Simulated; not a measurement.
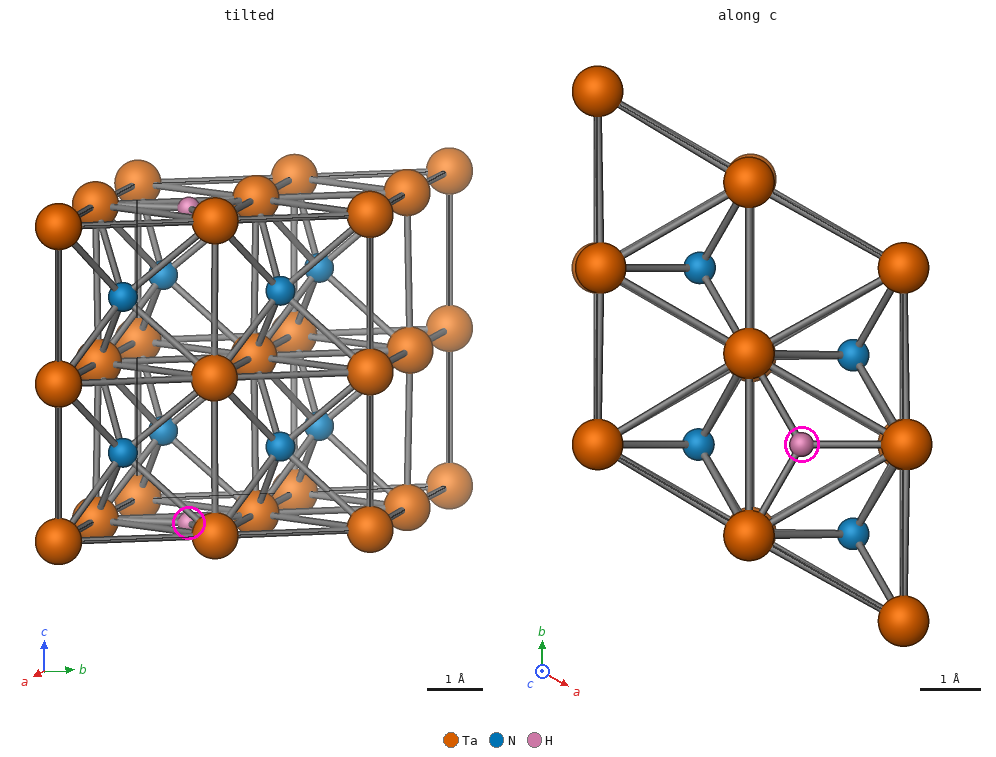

This ball-and-stick model is shown slightly off an axis and along the c axis. The edges of the conventional unit cell are marked.

Unit-cell dimensions: a = 5.90 Å, b = 5.90 Å, c = 5.80 Å, α = 90.00°, β = 90.00°, γ = 120.00°.

Treated as bonds: H–Ta up to 2.71 Å, N–Ta up to 2.80 Å, Ta–Ta up to 3.13 Å (cut-off distances).

What is the formula unit?

Answer. Ta8HN8. The cell holds 8 Ta, 1 H, 8 N, counting shared atoms by their share.

Give the space group.

Answer. P-6m2 (No. 187).

What does the coordination shell of N look like?

Answer. Each N has six Ta in a trigonal prismatic arrangement at about 2.2 to 2.3 Å.

In how many dimensions do the bonds extend?

Answer. The bonds build a three-dimensional framework.

The starting point was a structure as deposited in the Crystallography Open Database, repeated into a supercell with a point defect put in. Later steps of the study changed the cell or its atoms. A calculation with the program used it as input.

Cost: the PBE path search behind this (17 atoms in its input) took 11 min of wall time on 4 threads of virtual AMD Turin (Zen 5), with a peak memory of 3.1 GiB. The host was shared, so the time is rough. The program was a development build.
